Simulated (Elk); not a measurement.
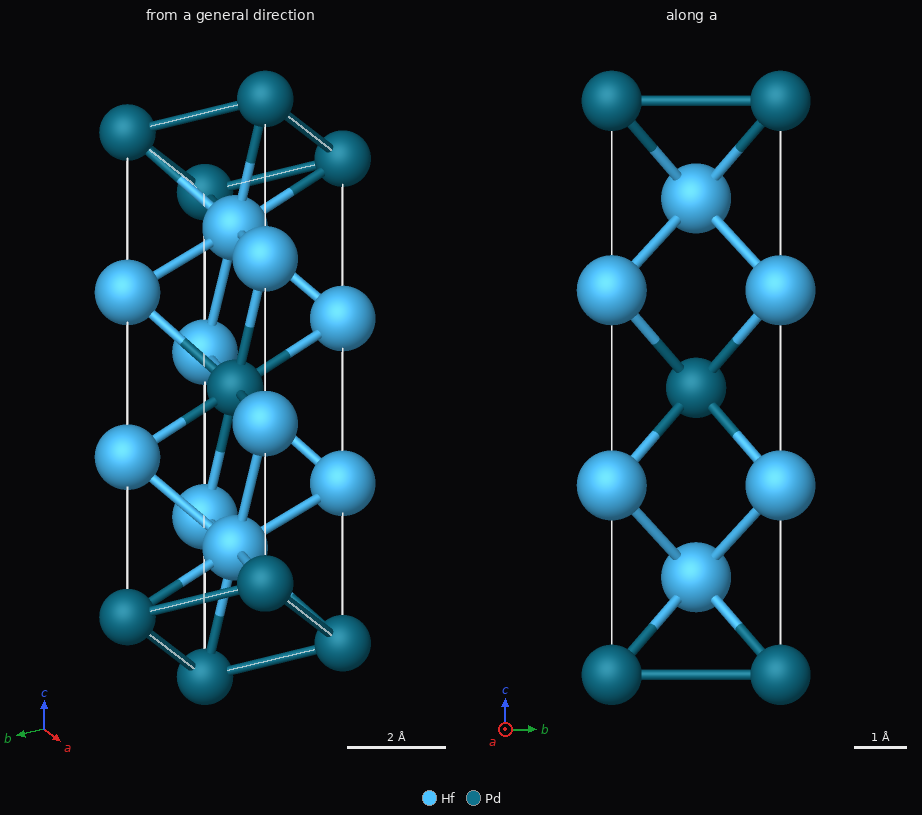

The crystal in a ball-and-stick representation, seen from a general direction and along the a axis. The wireframe shows the conventional unit cell.

Cell dimensions are a = 3.251 Å, b = 3.251 Å, c = 11.061 Å, α = 90.00°, β = 90.00°, γ = 90.00°.

Pairs joined by sticks: Hf–Hf up to 3.25 Å, Hf–Pd up to 3.33 Å, Pd–Pd up to 3.39 Å (cut-off distances).

**Find the formula by counting the atoms in the cell.**

Hf₂Pd. The cell holds 4 Hf, 2 Pd, counting shared atoms by their share.

**What kind of lattice is this?**

Body-centred tetragonal.

**Identify the space group.**

I4/mmm (No. 139), with Hf on 4e and Pd on 2a.

The cell started as a structure as deposited in the Crystallography Open Database. Earlier steps of the study may have refined or changed the cell and positions. It was run through Elk as a DFT input.

The Elk run behind this (3 atoms in its input) took 6.9 min (wall time) on one thread (processor not recorded).
